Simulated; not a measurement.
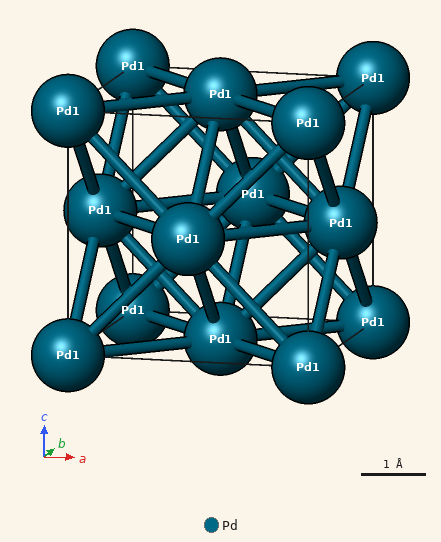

The structure as given in the input (ball-and-stick view of the cell 4 times as large as that of the calculation, set on its symmetry axes, seen slightly off an axis; atoms are numbered from 1 in the order of the input). An atom can appear more than once, as a periodic image.

**Pd: a failed or faulty run and its cure**

System: Pd (Fm-3m, 1 atom in the cell).
Method of run 1: DFT, PBE, plane waves, PAW, no spin polarisation.

The structure derives from an entry of the Crystallography Open Database. Some settings of this run were made unusual or wrong on purpose. Text and figures count atoms from 1; the logs count them from 0 in places.

**The input, run 1**
```yaml
crystal:
  lattice:
    - [0.0, 1.95, 1.95]
    - [1.95, 0.0, 1.95]
    - [1.95, 1.95, 0.0]
  atoms:
    - { symbol: Pd, position: [0.0, 0.0, 0.0] }
hamiltonian:
  xc: pbe
  pseudopotentials: { kind: paw }
basis:
  ecutwfc: 420
kpoints:
  mp_grid: { grid: [10, 10, 10] }
scf:
  occupations: { method: cold, width: 0.1 }
  lower_state_search: "off"
  algorithm: direct_min
output:
  forces: true
  stress: true
```

Command:
```bash
dft run input.yaml --threads 2 --pin off --max-ram 5120MiB --backend cpu --events-out ev --progress --plain --runs-dir out
```

Hardware: 2 threads of Arm Neoverse V2, 24 GiB of memory available, shared host.

**Output, shortened to warnings, some set-up lines, iterations and results (run 1)**
```
Basis set: ecut = 420 eV, 283 PW (Γ), exchange–correlation on 40×40×40 points (8 copies of the dense FFT grid, shifted against one another)
Symmetry: 48 space group operations
k-points: 47 of 1000
Initial density: superposition of atomic densities (neutral atoms: chi_scale 0, normalization atom), corrected by the library's trained network
[...]
SCF iter   1: F=—  HF=-6972.858182 eV  |F-HF|=—  |Δ(HF+E_count)|=         —  Δρ=4.07e-3  dr2=1.84e-3  ethr=1.77e-3  ⟨swp⟩=7.7  Hψ=2717  notcnv=0
SCF iter   2: F=—  HF=-6972.858248 eV  |F-HF|=—  |Δ(HF+E_count)|=   6.59e-5  Δρ=1.38e-3  dr2=2.03e-4  ethr=1.02e-5  ⟨swp⟩=3.0  Hψ=1355  notcnv=0
SCF iter   3: F=—  HF=-6972.858183 eV  |F-HF|=—  |Δ(HF+E_count)|=   6.47e-5  Δρ=1.21e-4  dr2=1.00e-6  ethr=7.41e-9  ⟨swp⟩=3.4  Hψ=2411  notcnv=0
SCF iter   4: F=—  HF=-6972.858183 eV  |F-HF|=—  |Δ(HF+E_count)|=   4.55e-7  Δρ=6.34e-6  dr2=2.24e-9  ethr=5.55e-9  ⟨swp⟩=2.0  Hψ=1045  notcnv=0
SCF iter   5: F=—  HF=-6972.852713 eV  |F-HF|=—  |Δ(HF+E_count)|=         —  Δρ=1.28e-4  dr2=1.54e-6  ethr=1.25e-11  ⟨swp⟩=3.0  Hψ=1288  notcnv=0
SCF iter   6: F=—  HF=-6972.852713 eV  |F-HF|=—  |Δ(HF+E_count)|=   3.18e-7  S|Δr|=    0.00e0  Δρ=6.00e-5  dr2=3.11e-7  ethr=1.25e-11  ⟨swp⟩=4.9  Hψ=1995  notcnv=0
SCF iter   7: F=-6972.852712 eV  HF=-6972.852712 eV  |F-HF|=1.56e-9  |Δ(HF+E_count)|=   8.43e-8  S|Δr|=    0.00e0  Δρ=2.66e-5  dr2=2.39e-8  ethr=1.25e-11  ⟨swp⟩=4.0  Hψ=1726  …
SCF 1 converged in 7 iterations: F = -6972.852712 eV  dr2 = 2.39e-8
  Residual-converged pass: ⟨swp⟩=1.9  Hψ=686  notcnv=0  max |occ|·‖R‖ = 6.6e-6 eV (tolerance 6.7e-6 eV)  dr2=2.39e-8  dr2_onsite=2.25e-9  max |Δocc| = 1.2e-12
SCF converged after 7 iterations
Stability not checked: this state was not tested for a lower state beside it, because cold or Methfessel-Paxton smearing, or corrected tetrahedra, fill the levels in a way that the test cannot read (fill_not_monotonic; see scf.lower_state_search)
Free energy (F): -6972.852712 eV
Harris-Foulkes:  -6972.852712 eV  (|F-HF|=1.56e-9)
Internal energy: -6972.856565 eV  (E = F + TS)
E sigma→0 (E₀):  -6972.853997 eV
Entropy (-TS):   0.003852 eV (3.852 meV/atom)
Fermi energy:    19.672086 eV
--- Per-component energies (eV) ---
  E_band       = -138.559704
  E_kinetic    = 513.914720
  E_local      = -1756.564454  (includes V_loc(G=0)·N_el)
  E_nonlocal   = 217.133522
  E_hartree    = 714.101529
  E_xc         = -168.835751
  E_vxc        = -211.849377  (∫ρ·V_xc dr)
  E_paw        = -3750.221013  (= ΣΔE_a)
  E_vpaw       = -329.399259  (= ΣTr[D̂ρ^β])
  E_aug_tail   = 0.000247  (compensation charges beyond the density's cutoff)
  E_ewald      = -2742.385366
  E_smearing   = 0.003852  (= −TS)
  E_closure    = -0.000000  (closes the sum)
  Σ components = -6972.852712   (vs F -6972.852712, Δ=0.00e0)
--- Forces (eV/Å), atoms counted from 1 ---
  atom   1  Pd    -0.00000000     0.00000000     0.00000000
  max |Σ_I F_I| component: 2.14e-31 eV/Å
--- Stress (GPa, compression-positive) ---
        5.672509      -0.000000      -0.000000
        0.000000       5.672509       0.000000
        0.000000       0.000000       5.672509
  P = ⅓ Tr σ = 5.6725 GPa (56.725 kbar)
```

### What should be changed in this input?

Some settings of this run were drawn to be unusual or wrong. It converged; results that depend on the unusual settings are not reference values.

A run of the same system that converges differs from this input as follows (lines with − go, lines with + come):
```diff
-  occupations: { method: cold, width: 0.1 }
+  occupations: { method: cold, width: 0.3 }
-  algorithm: direct_min
+  max_iter: 70
```

**Output, shortened to warnings, some set-up lines, iterations and results (run 2)**
```
Basis set: ecut = 420 eV, 283 PW (Γ), exchange–correlation on 40×40×40 points (8 copies of the dense FFT grid, shifted against one another)
Symmetry: 48 space group operations
k-points: 47 of 1000
Initial density: superposition of atomic densities (neutral atoms: chi_scale 0, normalization atom), corrected by the library's trained network
[...]
SCF iter   1: F=—  HF=-6972.847194 eV  |F-HF|=—  |Δ(HF+E_count)|=         —  Δρ=4.04e-3  dr2=1.56e-3  ethr=1.77e-3  ⟨swp⟩=4.9  Hψ=3040  notcnv=0
SCF iter   2: F=—  HF=-6972.847325 eV  |F-HF|=—  |Δ(HF+E_count)|=   1.31e-4  S|Δr|=    0.00e0  Δρ=1.80e-3  dr2=2.03e-4  ethr=8.64e-6  ⟨swp⟩=2.0  Hψ=1114  notcnv=0
SCF iter   3: F=—  HF=-6972.847405 eV  |F-HF|=—  |Δ(HF+E_count)|=   8.00e-5  S|Δr|=    0.00e0  Δρ=4.34e-4  dr2=1.39e-5  ethr=1.13e-6  ⟨swp⟩=1.4  Hψ=707  notcnv=0
SCF iter   4: F=—  HF=-6972.847414 eV  |F-HF|=—  |Δ(HF+E_count)|=   8.37e-6  S|Δr|=    0.00e0  Δρ=4.78e-5  dr2=1.67e-7  ethr=7.70e-8  ⟨swp⟩=2.4  Hψ=839  notcnv=0
SCF iter   5: F=-6972.847414 eV  HF=-6972.847414 eV  |F-HF|=5.98e-10  |Δ(HF+E_count)|=   5.90e-8  S|Δr|=    0.00e0  Δρ=4.55e-6  dr2=8.84e-10  ethr=5.56e-10  ⟨swp⟩=4.0  …
SCF 1 converged in 5 iterations: F = -6972.847414 eV  dr2 = 8.84e-10
SCF converged after 5 iterations
Stability not checked: this state was not tested for a lower state beside it, because cold or Methfessel-Paxton smearing, or corrected tetrahedra, fill the levels in a way that the test cannot read (fill_not_monotonic; see scf.lower_state_search)
Free energy (F): -6972.847414 eV
Harris-Foulkes:  -6972.847414 eV  (|F-HF|=5.98e-10)
Internal energy: -6972.853813 eV  (E = F + TS)
E sigma→0 (E₀):  -6972.849547 eV
Entropy (-TS):   0.006399 eV (6.399 meV/atom)
Fermi energy:    19.709506 eV
--- Per-component energies (eV) ---
  E_band       = -138.611263
  E_kinetic    = 513.891902
  E_local      = -1756.484398  (includes V_loc(G=0)·N_el)
  E_nonlocal   = 217.126226
  E_hartree    = 714.043075
  E_xc         = -168.833754
  E_vxc        = -211.846861  (∫ρ·V_xc dr)
  E_paw        = -3750.211746  (= ΣΔE_a)
  E_vpaw       = -329.383579  (= ΣTr[D̂ρ^β])
  E_aug_tail   = 0.000247  (compensation charges beyond the density's cutoff)
  E_ewald      = -2742.385366
  E_smearing   = 0.006399  (= −TS)
  E_closure    = 0.000000  (closes the sum)
  Σ components = -6972.847414   (vs F -6972.847414, Δ=0.00e0)
--- Forces (eV/Å), atoms counted from 1 ---
  atom   1  Pd    -0.00000000    -0.00000000     0.00000000
  max |Σ_I F_I| component: 1.11e-31 eV/Å
--- Stress (GPa, compression-positive) ---
        5.684518       0.000000       0.000000
        0.000000       5.684518       0.000000
        0.000000      -0.000000       5.684518
  P = ⅓ Tr σ = 5.6845 GPa (56.845 kbar)
```

**The two runs side by side**

| quantity | run 1 | run 2 |
| --- | --- | --- |
| outcome | converged | converged |
| free energy per atom (eV) | −6972.8527 | −6972.8474 |
| energy per atom, smearing taken to zero (eV) | −6972.8540 | −6972.8495 |
| pressure (GPa) | 5.67 | 5.68 |
| largest force (eV/Å) | 0.000 | 0.000 |
| SCF iterations | – | 5 |
| irreducible k-points | 47 | 47 |
| plane waves at Γ | 283 | 283 |

The energy of run 2 (smearing taken to zero) is 4.4 meV per atom higher, which comes mainly from the change of smearing; a solver setting shouldn't move a converged energy.

Notes on run 2: The cell is under a pressure of 5.7 GPa at this level, so it is not at its volume of zero pressure.

Time and hardware: of two timed runs behind this, the shorter took 0.35 s of wall time and the longer 0.83 s, on 2 threads of Arm Neoverse V2. The machines were shared, so the times are rough. The program was a development build.
